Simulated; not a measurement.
**SiC: single-point calculation (part 1 of 2)**

- system: SiC (slab, 40 atoms in the cell)
- method: DFT PBE, scalar-relativistic, plane waves, PAW, no spin polarisation

The structure derives from an entry of the Crystallography Open Database. It belongs to a series of runs on one base structure; here: the slab at its places in the relaxed adsorbed structure. Figures and captions count atoms from 1; the log counts them from 0 in places.

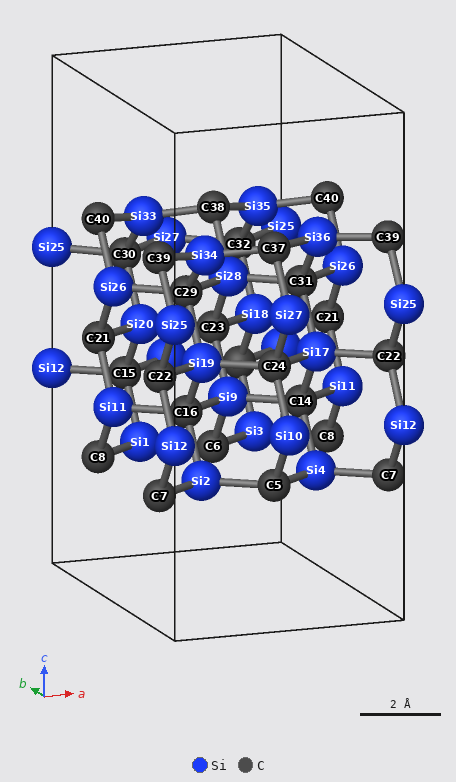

*The structure as given in the input (ball-and-stick view of the cell of the calculation, with the vacuum cut short, seen slightly off an axis; atoms are numbered from 1 in the order of the input). An atom can appear more than once, as a periodic image.*

Near neighbours in the periodic cell (some may lie outside the picture): Si has 3 C at 1.78 to 1.90 Å; C has 3 Si at 1.78 to 1.91 Å; Si has 4 C at 1.85 to 1.95 Å; C has 4 Si at 1.84 to 1.95 Å.

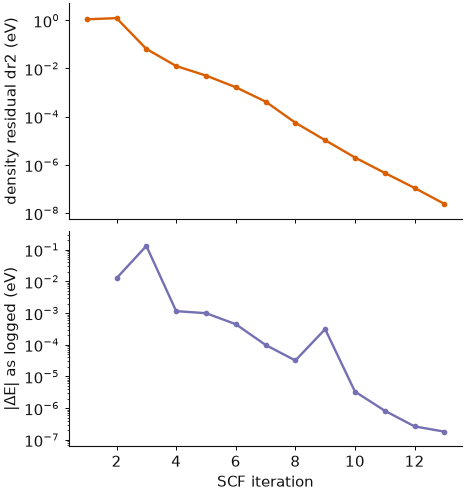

*Convergence of the self-consistent field: density residual dr2 and size of the energy change against the SCF iteration.*

The residual falls almost steadily, with no more than small rises.

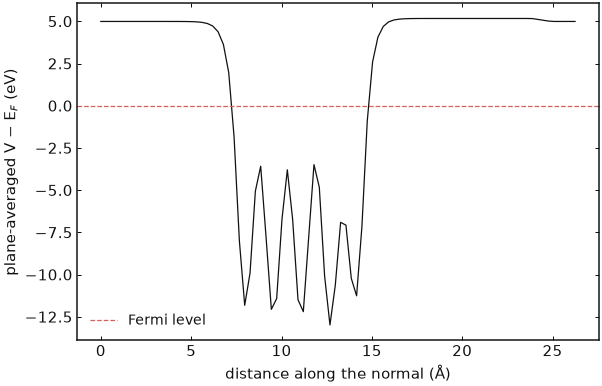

*Plane average of the electrostatic potential energy of an electron across the cell, from the Fermi level.*

The vacuum level lies 5.17 eV above the Fermi level on the upper side and 4.99 eV on the lower.

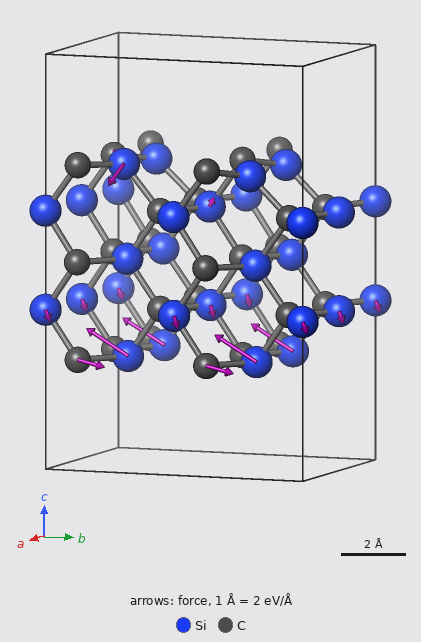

*Forces on the atoms as pink arrows (ball-and-stick view of the cell of the calculation, with the vacuum cut short, seen slightly off an axis); the smallest are left out.*

The largest act on Si2 (3.34 eV/Å); Si1, Si4 (3.33 eV/Å); Si3 (3.33 eV/Å); C8 (1.95 eV/Å), among others. Atoms are counted from 1 in the order of the input and aren't labelled in the picture. The geometry is not a stationary point of this energy.

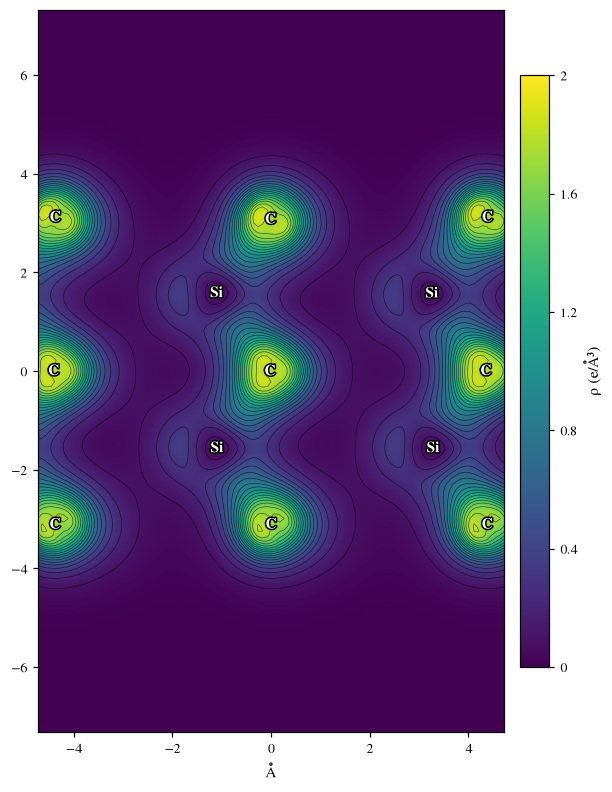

*Valence electron density on the (100) plane of the calculation cell, a cut from vacuum to vacuum.*

The section cuts through C and Si sites. Si–C (1.85 Å): ρ is about 0.87 e/Å³ halfway. Si–C (1.90 Å): ρ is about 0.81 e/Å³ halfway. The density dies away to nearly zero in the vacuum. The plotted fields are those of the smooth pseudo-waves, so they aren't physical inside the PAW spheres.

These pictures come from the run below.

**Input**
```yaml
crystal:
  lattice:
    - [6.1938710141, 0.0, 0.0]
    - [0.0, 8.7594563917, 0.0]
    - [0.0, 0.0, 26.5413710141]
  atoms:
    - { symbol: Si, position: [0.25, 0.75, 0.3014162304] }
    - { symbol: Si, position: [0.25, 0.25, 0.3014162304] }
    - { symbol: Si, position: [0.75, 0.75, 0.3014162304] }
    - { symbol: Si, position: [0.75, 0.25, 0.3014162304] }
    - { symbol: C, position: [0.5, 0.125, 0.3014162304] }
    - { symbol: C, position: [0.5, 0.625, 0.3014162304] }
    - { symbol: C, position: [0.0, 0.125, 0.3014162304] }
    - { symbol: C, position: [0.0, 0.625, 0.3014162304] }
    - { symbol: Si, position: [0.5, 0.5, 0.3597578945] }
    - { symbol: Si, position: [0.5, 0.0, 0.3597578945] }
    - { symbol: Si, position: [0.0, 0.5, 0.3597578945] }
    - { symbol: Si, position: [0.0, 0.0, 0.3597578945] }
    - { symbol: C, position: [0.75, 0.875, 0.3597578945] }
    - { symbol: C, position: [0.75, 0.375, 0.3597578945] }
    - { symbol: C, position: [0.25, 0.875, 0.3597578945] }
    - { symbol: C, position: [0.25, 0.375, 0.3597578945] }
    - { symbol: Si, position: [0.7504262202, 0.2469343319, 0.4181428956] }
    - { symbol: Si, position: [0.7499994454, 0.7455888679, 0.4170527254] }
    - { symbol: Si, position: [0.2503899212, 0.2457952947, 0.4174051668] }
    - { symbol: Si, position: [0.2492843192, 0.7457359898, 0.4172127477] }
    - { symbol: C, position: [-0.0002536929, 0.6216050759, 0.4186482951] }
    - { symbol: C, position: [0.0003366051, 0.122269621, 0.4186202637] }
    - { symbol: C, position: [0.4993764852, 0.6220668884, 0.4186999732] }
    - { symbol: C, position: [0.500688055, 0.1224752116, 0.4184698371] }
    - { symbol: Si, position: [-0.0005551565, -0.0006419058, 0.4786508583] }
    - { symbol: Si, position: [-0.0006980154, 0.4971711835, 0.4782457402] }
    - { symbol: Si, position: [0.4995749822, -0.0009577099, 0.4782354955] }
    - { symbol: Si, position: [0.5014151681, 0.4971707383, 0.4778962282] }
    - { symbol: C, position: [0.2502425136, 0.3754020893, 0.4773017471] }
    - { symbol: C, position: [0.2502497474, 0.8754465099, 0.4763706771] }
    - { symbol: C, position: [0.7502105086, 0.3744309652, 0.4772117873] }
    - { symbol: C, position: [0.749682656, 0.8764131598, 0.4760396662] }
    - { symbol: Si, position: [0.2522775387, 0.7236631802, 0.5248212725] }
    - { symbol: Si, position: [0.2485248408, 0.2178902367, 0.5249878262] }
    - { symbol: Si, position: [0.752199707, 0.7255006987, 0.5242752521] }
    - { symbol: Si, position: [0.7489720893, 0.2336045921, 0.5317969862] }
    - { symbol: C, position: [0.4996676144, 0.1237238629, 0.5343766417] }
    - { symbol: C, position: [0.5037074052, 0.6253997766, 0.5359685875] }
    - { symbol: C, position: [-0.0028371112, 0.1243651679, 0.5351078827] }
    - { symbol: C, position: [0.0015123816, 0.627325076, 0.53497907] }
basis:
  ecutwfc: 420
kpoints:
  mp_grid: { grid: [3, 2, 1] }
hamiltonian:
  xc: pbe
scf:
  occupations: { method: gaussian, width: 0.05 }
output:
  forces: true
  eigenvalues: true
  write_density: true
  volumetric_format: npy
efield:
  axis: 3
  dipole_correction: true
  ramp_width: 0.04
```

Launch command:
```bash
dft run input.yaml --threads 4 --pin off --max-ram 10240MiB --backend cpu --events-out ev --progress --plain --runs-dir out
```

**Output**
```
Engine: dft, x86_64-unknown-linux-gnu
Pseudopotentials: kind: paw
Pseudopotential: Si, paw, valence charge 4, recommended cutoff 420 eV (normal), Si.paw
Pseudopotential: C, paw, valence charge 4, recommended cutoff 420 eV (normal), C.paw
Functional definition: PBE
  parameter kappa = 0.804
  parameter beta = 0.06672455060314922
  exchange = pbe_x(kappa = kappa, mu = beta*pi^2/3)
  correlation = pbe_c(beta = beta)
Crystal: 40 atoms, lattice volume = 1440.001 Å³
Basis set: ecut = 420 eV, 28097 PW (Γ), exchange–correlation on 90×120×360 points (8 copies of the dense FFT grid, shifted against one another)
Bands: 120, of which v1, the nominal top of the filled ones, is band 80 counted from 1 (79 counted from 0)
Symmetry: 1 space group operations
Space group: P1 (ITA 1), of the structure as read, at distance tolerance 1.1e-4 Å
k-points: 4 of 6 (time reversal used)
Non-local potential: Si, projectors of the file, l = 0: 2, l = 1: 2, l = 2: 2
Non-local potential: C, projectors of the file, l = 0: 2, l = 1: 2, l = 2: 1
PAW form: soft (Blöchl's): semilocal exchange-correlation on the pseudo side does not see the compensation charge
PAW one-centre angular grid: Si, 110 points (default); XC on 64 Gauss nodes
PAW one-centre angular grid: C, 110 points (default); XC on 64 Gauss nodes
Initial density: superposition of atomic densities (neutral atoms: chi_scale 0, normalization atom), corrected by the library's trained network
Initial wavefunctions: pseudopotential atomic-orbital guess
Functional: x = pbe(κ = 0.804, μ = 0.2195149727645171), c = pbe(β = 0.06672455060314922)
```

The PBE single point behind this (40 atoms in its input) took 16 s of wall time on 4 threads of Intel Xeon 6975P-C (Granite Rapids), with a peak memory of 2.9 GiB. The host was shared, so the time is rough. The program was a development build.
